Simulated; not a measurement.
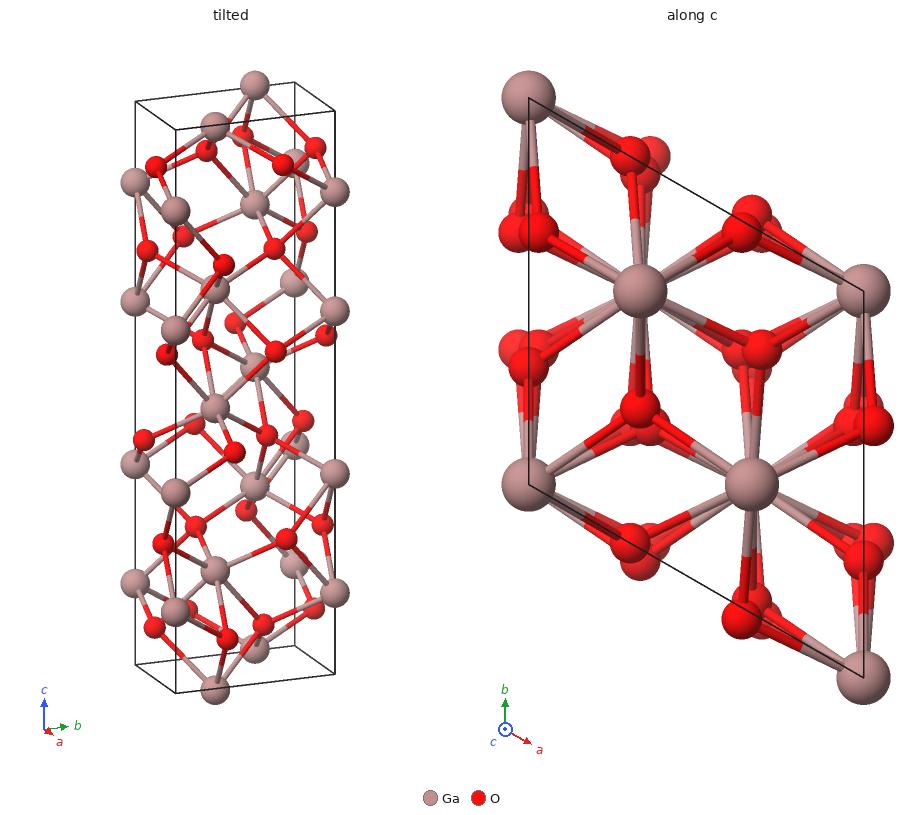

An orthographic ball-and-stick view of the structure, slightly off an axis and along the c axis. The frame is the conventional unit cell; atoms at its boundary are shown with their periodic copies. Cell: a = 5.06 Å, b = 5.06 Å, c = 13.63 Å, α = 90.00°, β = 90.00°, γ = 120.00°.

Provenance: a structure as deposited in the Crystallography Open Database. Earlier steps of the study may have refined or changed the cell and positions. It was run through an electronic-structure code as a DFT input.

Notes on the structure:

The structure is one of Ga₂O₃. The symmetry is that of R-3c (No. 167), on a rhombohedral (trigonal R) lattice. It belongs to the family called corundum. One cell contains 12 Ga, 18 O, 30 atoms in all. Ga bonds to six O in a distorted octahedral arrangement at about 2.0 to 2.1 Å. O bonds to four Ga at about 2.0 to 2.1 Å. The bonds build a three-dimensional framework.

Method used: DFT PBE, scalar-relativistic, plane waves, PAW. It ran with a kinetic-energy cutoff of 420 eV, k-points about 0.25 Å⁻¹ apart, Gaussian smearing of 0.02 eV, no spin polarisation.

How large a gap does the method give, if there is one?

A semiconductor at this level, with a gap of 2.40 eV, indirect.

What are the atomic charges by Bader's partition?

Ga +1.89 e; O -1.26 e.

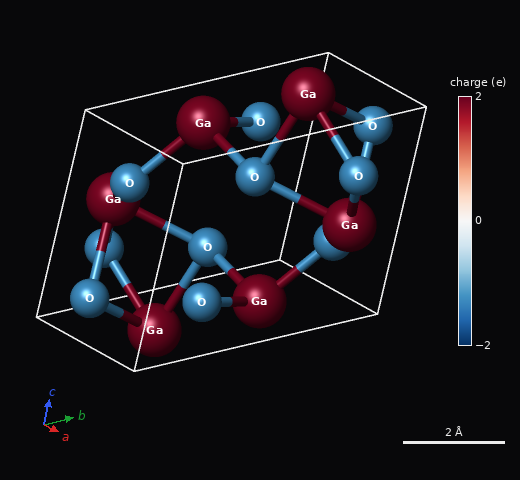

The atoms coloured by those charges. The run's cell of 10 atoms is drawn in a reduced setting, so axes and origin can differ from the first picture.

Is the structure in equilibrium?

Yes. The largest force is 0.01 eV/Å. The pressure is 0.0 GPa, close to zero.

Run time: the PBE single point behind this (10 atoms in its input) took 3.1 min of wall time on one thread of Intel Xeon Platinum 8259CL (Skylake/Cascade Lake), with a peak memory of 0.69 GiB. The command was `dft run input.yaml --threads 1 --pin off --max-ram 2560MiB --backend cpu --events-out ev --progress --plain --runs-dir out`. The host was shared, so the time is rough. The program was a development build.
